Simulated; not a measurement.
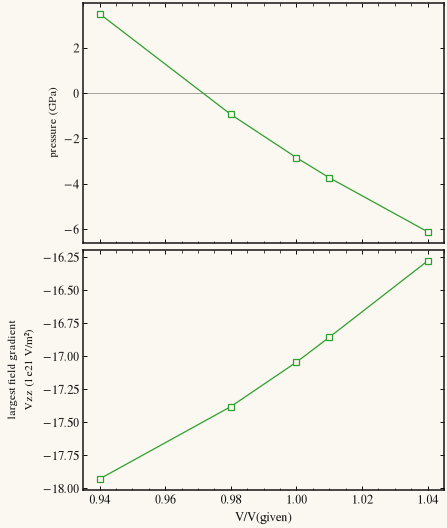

Method: periodic Kohn-Sham DFT of a crystal at fixed atoms, scaled to the stated factor times the given cell; pressure positive in compression. Level: LDA.

method frozen-core PAW; relativity scalar; k mesh 6×6×5; occupations Fermi–Dirac; smearing width 0.02 eV; wave cutoff 420 eV; PAW set soft_2.

The given structure:
```xyz
4
Lattice="3.8020 0.0000 0.0000 0.0000 3.8020 0.0000 0.0000 0.0000 4.8360" Properties=species:S:1:pos:R:3 pbc="T T T"
Sn    0.0000    1.9010    1.1534
Sn    1.9010    0.0000    3.6826
O     0.0000    0.0000    0.0000
O     1.9010    1.9010    0.0000
```

Figure. Pressure and largest field gradient Vzz against V/V(given) for SnO, space group P4/nmm (No. 129).

V(given) is 17.48 Å³/atom.

The pressure falls from 3.502 GPa at V/V(given) 0.94 to −6.113 GPa at 1.04, and changes sign near 0.97. The largest field gradient Vzz rises from −17.929 1e21 V/m² at V/V(given) 0.94 to −16.280 1e21 V/m² at 1.04. The volume at zero pressure from a fit of the pressures is 17 Å³/atom. The bulk modulus from that fit is 102 GPa.

Caveats: PAW files made with PBE; field gradient without spin-orbit coupling on heavy atoms; small gap, it may come from the mesh; the atomic fractions, and in a volume scan the shape, are frozen while scaling, which makes layered, chain and framework solids too stiff.

Timing: 5 timed runs behind this (inputs of 4 atoms) took 4.8 to 33 s of wall time each (median 5.4 s), on one thread of Arm Neoverse V1 or Arm Neoverse V2. Launch command: `dft run input.yaml --threads 1 --pin off --max-ram 4096MiB --backend cpu --events-out ev --progress --plain --runs-dir out`. The hosts were shared, so the times are rough. The program was a development build.
